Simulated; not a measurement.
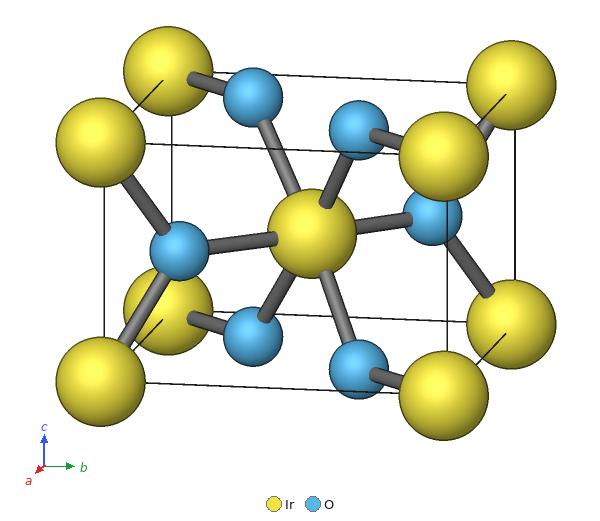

The crystal in a ball-and-stick representation, seen slightly off an axis. The parallelepiped is the unit cell.

> What composition does the cell have?

IrO$_{2}$. The cell holds 2 Ir, 4 O, counting shared atoms by their share.

> How many neighbours does Ir have, and of what kind?

Six O in a distorted octahedral arrangement.

> What kind of network do the bonds form?

The bonds build a three-dimensional framework.

The structure comes from a structure as deposited in the Crystallography Open Database. The cell was then strained or its atoms displaced on purpose. It went into a calculation with the program.

At this level of theory the run's own cell isn't at rest (force components up to 2.9 eV/Å), so its distances can differ from those at equilibrium, the more so the softer the solid.

The PBE+U single point behind this (6 atoms in its input) needed 20 s of wall time on 4 threads of Arm Neoverse V1, with a peak memory of 0.68 GiB. The host was shared, and the program was a development build.
